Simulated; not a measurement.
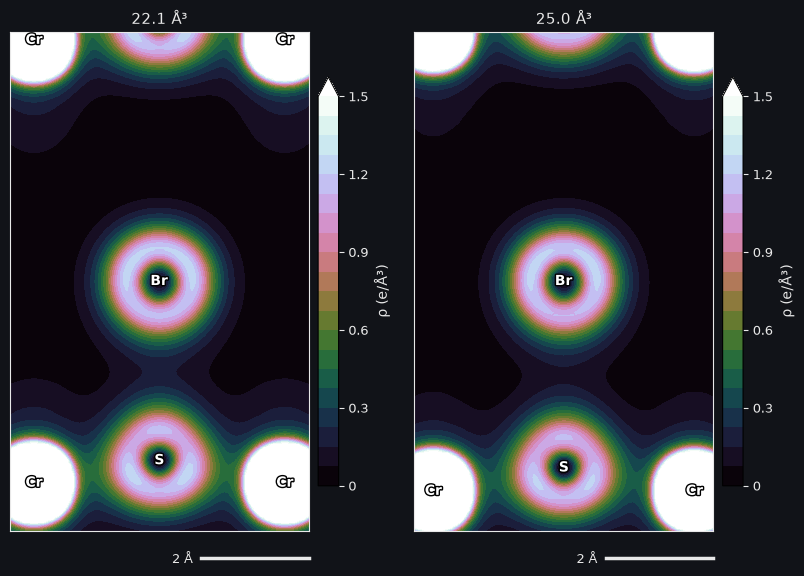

CrSBr. The valence charge density (pseudo) of cells scaled evenly to different volumes (given per atom above each panel), on the (100) plane of each (indices in the axes of the cell below), at one length scale and on one colour scale.

A structure from a database of computed crystals, not necessarily the ambient phase; spin-polarised.

These are results of Kohn-Sham DFT of a periodic cell, SVWN5, built-in PAW, not measurements.

The density is the valence pseudo-density of a PAW calculation; it isn't the true density close to the nuclei.

The largest cell:

```xyz
6
Lattice="3.6099 0.0000 0.0000 0.0000 4.8487 0.0000 0.0000 0.0000 8.5587" Properties=species:S:1:pos:R:3 pbc="T T T"
Br    1.8049    2.4244    2.8589
Br    0.0000    0.0000    5.6997
Cr    0.0000    2.4244    1.0378
Cr    1.8049    0.0000    7.5208
S     0.0000    0.0000    0.6034
S     1.8049    2.4244    7.9553
```

| volume (Å³/atom) | Cr–S contact in the plane (Å) | ρ at its midpoint (e/Å³) | pressure (GPa) | largest moment (μB) | 
| --- | --- | --- | --- | --- |
| 22.14 | 2.366 | 0.492 | −1.4 | 2.61 | 
| 24.03 | 2.432 | ? | ? | ? | 
| 24.97 | 2.463 | 0.414 | −8.1 | 2.77 | 

Q: Estimate the missing row, and compare with the calculation.

A: Over the known rows ln ρ falls by 1.78 per Å of Cr–S distance (the line through the two), which gives 0.437 e/Å³ at 2.432 Å; the calculation gives 0.437 e/Å³. For the pressure, a straight line in volume between the neighbouring rows gives −5.9 GPa; the calculation gives −6.4, lower because pressure rises ever faster on compression. For the largest moment, a straight line in volume between the neighbouring rows gives 2.72 μB; the calculation gives 2.71.

Time and hardware: 3 timed runs behind this (SVWN5 single point; inputs of 6 atoms) needed 24 to 29 s of wall time each, on 2 threads of Arm Neoverse V1. Launch command: `dft run input.yaml --threads 2 --pin off --max-ram 5120MiB --backend cpu --events-out ev --progress --plain --runs-dir out`. The hosts were shared, so the times are rough. The program was a development build.
